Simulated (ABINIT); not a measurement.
# TmZn (Pm-3m) in ABINIT: single point with LDA+U

Aim: the single point of TmZn with LDA+U.

Program: ABINIT 10.8.3 (patched build). These are calculated values, not measurements. Logs are shortened: lines on timing, memory, paths and dates and some standing lists are left out, and cuts for length are marked. The log counts tension as positive stress, the text compression.

## 1. The structure

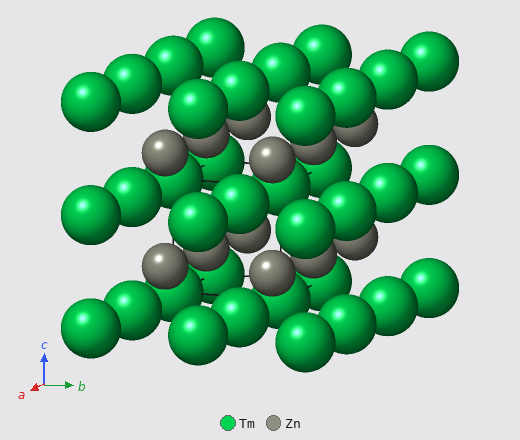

The structure, seen slightly off an axis (thulium green, zinc grey).

## 2. Single point, LDA+U, collinear spin, ferromagnetic start

run.abi

```
# Pseudopotentials
pp_dirpath "./"
pseudos "Tm.LDA_PW-JTH.xml, Zn.LDA_PW-JTH.xml"

# Structure
acell 6.6404976019 6.6404976019 6.6404976019
rprim
     1.0000000000     0.0000000000     0.0000000000
     0.0000000000     1.0000000000     0.0000000000
     0.0000000000     0.0000000000     1.0000000000
ntypat 2
znucl 69 30
natom 2
typat 1 2
xred
     0.0000000000     0.0000000000     0.0000000000
     0.5000000000     0.5000000000     0.5000000000

# Plane-wave basis
ecut 16.0
pawecutdg 32.0

# k points
kptopt 1
ngkpt 6 6 6
nshiftk 1
shiftk 0.0 0.0 0.0

# Exchange and correlation
ixc 7

# Bands and occupations
nband 25
occopt 3
tsmear 0.05 eV

# Spin
nsppol 2
spinat
     0.0000000000     0.0000000000     2.0000000000
     0.0000000000     0.0000000000     0.0000000000

# DFT+U
usepawu 1
lpawu 3 -1
upawu 7.0 0.0 eV
jpawu 0.5 0.0 eV

# SCF cycle
nstep 100
tolvrs 1.0e-9

# Output
iomode 3
prtwf 0
prteig 0
prtebands 0
enunit 2
prtden 1
prtvha 1
prtvclmb 1
prtpot 1
```

Potentials or basis: JTH PAW LDA v2.0.

Launch:

```sh
$ abinit run.abi > log 2>&1
```

run.abo:

```text
.Version 10.8.3 of ABINIT
 Symmetries : space group Pm -3 m (#221); Bravais cP (primitive cubic)
================================================================================
 Values of the parameters that define the memory need of the present run
     intxc =       0    ionmov =       0      iscf =      17    lmnmax =      32
     lnmax =       8     mgfft =      24  mpssoang =       4    mqgrid =    3001
     natom =       2  nloc_mem =       2    nspden =       2   nspinor =       1
    nsppol =       2      nsym =      48    n1xccc =       1    ntypat =       2
    occopt =       3   xclevel =       1
       mpw =         922          nfft =       13824          nkpt =          20
 PAW method is used; the additional fine FFT grid is defined by:
   mgfftf=        36    nfftf =     46656
================================================================================
================================================================================

--------------------------------------------------------------------------------
------------- Echo of variables that govern the present computation ------------
--------------------------------------------------------------------------------
 -outvars: echo values of preprocessed input variables --------
            acell      6.6404976019E+00  6.6404976019E+00  6.6404976019E+00 Bohr
              amu      1.68934210E+02  6.53900000E+01
             ecut      1.60000000E+01 Hartree
           enunit           2
              ixc           7
            jpawu      1.83746611E-02  0.00000000E+00 Hartree
         kptrlatt        6    0    0      0    6    0      0    0    6
          kptrlen      3.98429856E+01
            lpawu           3      -1
            natom           2
            nband          25
            ngfft          24      24      24
          ngfftdg          36      36      36
             nkpt          20
           nspden           2
           nsppol           2
            nstep         100
             nsym          48
           ntypat           2
           occopt           3
        pawecutdg      3.20000000E+01 Hartree
        prtebands           0
           prteig           0
           prtpot           1
         prtvclmb           1
           prtvha           1
            prtwf           0
          spgroup         221
           spinat      0.0000000000E+00  0.0000000000E+00  2.0000000000E+00
                       0.0000000000E+00  0.0000000000E+00  0.0000000000E+00
           tolvrs      1.00000000E-09
           tsmear      1.83746611E-03 Hartree
            typat      1  2
            upawu      2.57245255E-01  0.00000000E+00 Hartree
          usepawu           1
           useylm           1
           xangst      0.0000000000E+00  0.0000000000E+00  0.0000000000E+00
                       1.7569999988E+00  1.7569999988E+00  1.7569999988E+00
            xcart      0.0000000000E+00  0.0000000000E+00  0.0000000000E+00
                       3.3202488009E+00  3.3202488009E+00  3.3202488009E+00
             xred      0.0000000000E+00  0.0000000000E+00  0.0000000000E+00
                       5.0000000000E-01  5.0000000000E-01  5.0000000000E-01
            znucl       69.00000   30.00000

================================================================================

 chkinp: Checking input parameters for consistency.

================================================================================
== DATASET  1 ==================================================================

--- !DatasetInfo
iteration_state: {dtset: 1, }
dimensions: {natom: 2, nkpt: 20, mband: 25, nsppol: 2, nspinor: 1, nspden: 2, mpw: 922, }
cutoff_energies: {ecut:  16.0, pawecutdg:  32.0, }
electrons: {nelect:   3.50000000E+01, charge:   0.00000000E+00, occopt:   3.00000000E+00, tsmear:   1.83746611E-03, }
meta: {optdriver: 0, ionmov: 0, optcell: 0, iscf: 17, paral_kgb: 0, }
...

 Exchange-correlation functional for the present dataset will be:
  LDA: Perdew-Wang 92 LSD fit to Ceperley-Alder data - ixc=7
  J.P.Perdew and Y.Wang, PRB 45, 13244 (1992)

 Real(R)+Recip(G) space primitive vectors, cartesian coordinates (Bohr,Bohr^-1):
 R(1)=  6.6404976  0.0000000  0.0000000  G(1)=  0.1505911  0.0000000  0.0000000
 R(2)=  0.0000000  6.6404976  0.0000000  G(2)=  0.0000000  0.1505911  0.0000000
 R(3)=  0.0000000  0.0000000  6.6404976  G(3)=  0.0000000  0.0000000  0.1505911
 Unit cell volume ucvol=  2.9282077E+02 bohr^3
 Angles (23,13,12)=  9.00000000E+01  9.00000000E+01  9.00000000E+01 degrees

 Coarse grid specifications (used for wave-functions):
[... 133 lines left out ...]
     0.00000    0.00000    0.00000    0.97247    0.00000    0.00000    0.00000
     0.00000    0.00000    0.00000    0.00000    0.97346    0.00000    0.00077
     0.00000    0.00000    0.00000    0.00000    0.00000    0.97405    0.00000
     0.00000    0.00000    0.00000    0.00000    0.00077    0.00000    0.97307

================================================================================

 ----iterations are completed or convergence reached----

 Mean square residual over all n,k,spin=   86.180E-09; max=  60.414E-06
 reduced coordinates (array xred) for    2 atoms
       0.000000000000      0.000000000000      0.000000000000
       0.500000000000      0.500000000000      0.500000000000
 rms dE/dt=  0.0000E+00; max dE/dt=  0.0000E+00; dE/dt below (all hartree)
    1       0.000000000000      0.000000000000      0.000000000000
    2       0.000000000000      0.000000000000      0.000000000000

 cartesian coordinates (angstrom) at end:
    1      0.00000000000000     0.00000000000000     0.00000000000000
    2      1.75699999879878     1.75699999879878     1.75699999879878

 cartesian forces (hartree/bohr) at end:
    1     -0.00000000000000    -0.00000000000000    -0.00000000000000
    2     -0.00000000000000    -0.00000000000000    -0.00000000000000
 frms,max,avg= 0.0000000E+00 0.0000000E+00   0.000E+00  0.000E+00  0.000E+00 h/b

 cartesian forces (eV/Angstrom) at end:
    1     -0.00000000000000    -0.00000000000000    -0.00000000000000
    2     -0.00000000000000    -0.00000000000000    -0.00000000000000
 frms,max,avg= 0.0000000E+00 0.0000000E+00   0.000E+00  0.000E+00  0.000E+00 e/A
 length scales=  6.640497601900  6.640497601900  6.640497601900 bohr
              =  3.513999997598  3.513999997598  3.513999997598 angstroms
 Fermi (or HOMO) energy (hartree) =   0.20345   Average Vxc (hartree)=  -0.37905
 Magnetization (Bohr magneton)=  1.02429286E+00
 Total spin up =  1.80121464E+01   Total spin down =  1.69878536E+01
 Eigenvalues (hartree) for nkpt=  20  k points, SPIN UP:
 kpt#   1, nband= 25, wtk=  0.00463, kpt=  0.0000  0.0000  0.0000 (reduced coord)
  -1.59116   -0.61250   -0.61250   -0.61250   -0.06524   -0.06444   -0.06444   -0.05666
  -0.05666   -0.05666    0.09783    0.14916    0.14916    0.14916    0.15749    0.15749
   0.15749    0.24752    0.24752    0.40167    0.40167    0.40167    0.44269    0.44269
   0.44269
      occupation numbers for kpt#   1
   1.00000    1.00000    1.00000    1.00000    1.00000    1.00000    1.00000    1.00000
   1.00000    1.00000    1.00000    1.00000    1.00000    1.00000    1.00000    1.00000
   1.00000    0.00000    0.00000    0.00000    0.00000    0.00000    0.00000    0.00000
   0.00000
 prteigrs : prtvol=0 or 1, do not print more k-points.

 Eigenvalues (hartree) for nkpt=  20  k points, SPIN DOWN:
 kpt#   1, nband= 25, wtk=  0.00463, kpt=  0.0000  0.0000  0.0000 (reduced coord)
  -1.57558   -0.60129   -0.60129   -0.60129   -0.06462   -0.06451   -0.06451   -0.05671
  -0.05671   -0.05671    0.16193    0.16193    0.16193    0.18812    0.18812    0.18812
   0.24785    0.24785    0.40399    0.40399    0.40399    0.40530    0.44895    0.44895
   0.44895
      occupation numbers for kpt#   1
   1.00000    1.00000    1.00000    1.00000    1.00000    1.00000    1.00000    1.00000
   1.00000    1.00000    1.00000    1.00000    1.00000    0.99976    0.99976    0.99976
   0.00000    0.00000    0.00000    0.00000    0.00000    0.00000    0.00000    0.00000
   0.00000
 prteigrs : prtvol=0 or 1, do not print more k-points.

 Fermi (or HOMO) energy (eV) =   5.53629   Average Vxc (eV)= -10.31456
 Eigenvalues (   eV  ) for nkpt=  20  k points, SPIN UP:
 kpt#   1, nband= 25, wtk=  0.00463, kpt=  0.0000  0.0000  0.0000 (reduced coord)
 -43.29758  -16.66704  -16.66704  -16.66704   -1.77525   -1.75345   -1.75345   -1.54182
  -1.54182   -1.54182    2.66203    4.05890    4.05890    4.05890    4.28539    4.28539
   4.28539    6.73527    6.73527   10.93009   10.93009   10.93009   12.04608   12.04608
  12.04608
 prteigrs : prtvol=0 or 1, do not print more k-points.

 Eigenvalues (   eV  ) for nkpt=  20  k points, SPIN DOWN:
 kpt#   1, nband= 25, wtk=  0.00463, kpt=  0.0000  0.0000  0.0000 (reduced coord)
 -42.87358  -16.36198  -16.36198  -16.36198   -1.75853   -1.75536   -1.75536   -1.54306
  -1.54306   -1.54306    4.40631    4.40631    4.40631    5.11906    5.11906    5.11906
   6.74439    6.74439   10.99320   10.99320   10.99320   11.02878   12.21647   12.21647
  12.21647
 prteigrs : prtvol=0 or 1, do not print more k-points.

--- !EnergyTerms
iteration_state     : {dtset: 1, }
comment             : Components of total free energy in Hartree
kinetic             :  1.75813965581952E+01
hartree             :  6.74814681942350E+01
xc                  : -6.57655543764060E+00
Ewald energy        : -1.77107951855362E+02
psp_core            :  1.13715033897104E+01
local_psp           : -1.73057860183005E+02
PAW spherical_terms : -2.48652923159594E+01
internal            : -2.85173291649827E+02
'-kT*entropy'       : -1.97311084809437E-04
total_energy        : -2.85173488960911E+02
total_energy_eV     : -7.75996595522936E+03
...

--- !EnergyTermsDC
iteration_state     : {dtset: 1, }
comment             : '"Double-counting" decomposition of free energy'
band_energy         : -4.94466611332030E+00
Ewald energy        : -1.77107951855362E+02
psp_core            :  1.13715033897104E+01
xc_dc               : -6.56031371529045E+01
PAW spherical_terms : -4.88890383312086E+01
internal            : -2.85173290063085E+02
'-kT*entropy'       : -1.97311084809437E-04
total_energy_dc     : -2.85173487374170E+02
total_energy_dc_eV  : -7.75996591205192E+03
...

--- !EnergyTermsWithPAWCore
iteration_state     : {dtset: 1, }
comment             : 'Components of total free energy, including PAW core contributions'
Total energy        : -1.53524734905720E+04
Total energy DC     : -1.53524734889852E+04
Total energy (eV)   : -4.17762085983138E+05
Total energy DC (eV): -4.17762085939960E+05
...

 Cartesian components of stress tensor (hartree/bohr^3)
  sigma(1 1)= -2.38867158E-06  sigma(3 2)=  0.00000000E+00
  sigma(2 2)= -2.38867158E-06  sigma(3 1)=  0.00000000E+00
  sigma(3 3)= -2.38867158E-06  sigma(2 1)=  0.00000000E+00

-Cartesian components of stress tensor (GPa)         [Pressure=  7.0277E-02 GPa]
- sigma(1 1)= -7.02771442E-02  sigma(3 2)=  0.00000000E+00
- sigma(2 2)= -7.02771442E-02  sigma(3 1)=  0.00000000E+00
- sigma(3 3)= -7.02771442E-02  sigma(2 1)=  0.00000000E+00

== END DATASET(S) ==============================================================
================================================================================

 -outvars: echo values of variables after computation  --------
            acell      6.6404976019E+00  6.6404976019E+00  6.6404976019E+00 Bohr
           etotal     -2.8517348737E+02
            fcart     -0.0000000000E+00 -0.0000000000E+00 -0.0000000000E+00
                      -0.0000000000E+00 -0.0000000000E+00 -0.0000000000E+00
           strten     -2.3886715789E-06 -2.3886715789E-06 -2.3886715789E-06
                       0.0000000000E+00  0.0000000000E+00  0.0000000000E+00
           xangst      0.0000000000E+00  0.0000000000E+00  0.0000000000E+00
                       1.7569999988E+00  1.7569999988E+00  1.7569999988E+00
             xred      0.0000000000E+00  0.0000000000E+00  0.0000000000E+00
                       5.0000000000E-01  5.0000000000E-01  5.0000000000E-01
 Calculation completed.
```

Run time: 2.9 min. Hardware: 1 thread of Arm Neoverse V1, shared host; peak memory 0.11 GiB.

What came out:

* Free energy: -7759.9659 eV
* Band gap on the k mesh: none (metal or under the smearing width)
* Net moment: 1.02 μB per cell
* Site moments: Tm +1.03; Zn -0.00 μB
* Valence electrons inside the program's atomic spheres: Tm 20.99; Zn 10.79

Levels at points of the mesh, in eV from the Fermi level:
Spin up:
| k point | band 14 | band 15 | band 16 | band 17 | band 18 | band 19 | band 20 | band 21 | band 22 | band 23 |
| --- | --- | --- | --- | --- | --- | --- | --- | --- | --- | --- |
| (0.00, 0.00, 0.00) | -1.48 | -1.25 | -1.25 | -1.25 | 1.20 | 1.20 | 5.39 | 5.39 | 5.39 | 6.51 |
| (0.50, 0.00, 0.00) | -1.43 | -1.43 | -1.27 | -1.17 | -1.17 | 1.84 | 2.53 | 2.53 | 6.72 | 8.08 |
| (0.50, 0.50, 0.00) | -1.39 | -1.27 | -1.27 | -1.14 | 0.41 | 0.41 | 0.92 | 4.50 | 4.50 | 7.76 |
| (0.50, 0.50, 0.50) | -1.37 | -1.37 | -1.37 | -1.26 | -1.26 | -1.26 | -0.09 | 6.37 | 6.37 | 6.37 |
Spin down:
```
           k point  band 13  band 14  band 15  band 16  band 17  band 18  band 19  band 20  band 21  band 22
(0.00, 0.00, 0.00)    -1.13    -0.42    -0.42    -0.42     1.21     1.21     5.46     5.46     5.46     5.49
(0.50, 0.00, 0.00)    -1.08    -1.08    -0.43    -0.31    -0.31     1.86     2.60     2.60     5.46     6.90
(0.50, 0.50, 0.00)    -1.03    -0.43    -0.43    -0.28     0.48     0.48     0.95     4.62     4.62     5.05
(0.50, 0.50, 0.50)    -1.05    -1.05    -1.05    -0.47    -0.40    -0.40    -0.40     5.75     6.44     6.44
```

Eigenvalues of the final occupation matrices:
```
  site  spin  trace                         eigenvalues
atom 1     1   6.86  0.98 0.98 0.98 0.98 0.98 0.98 0.98
atom 1     2   5.84  0.00 0.97 0.97 0.97 0.97 0.97 0.97
```

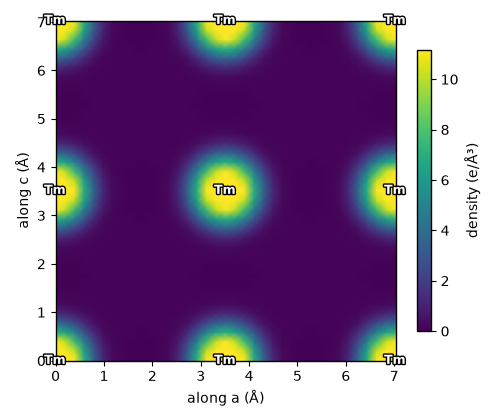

Electron density as the program wrote it (valence pseudo-density with compensation charges) in the ac plane at y = 0.000 (fractional), which holds Tm.

Caveat: the cutoff is too short for stress, so the log's stress isn't used; the magnetic or orbital state may not be the lowest; spin-orbit coupling is left out, which moves the levels of the heavy elements.
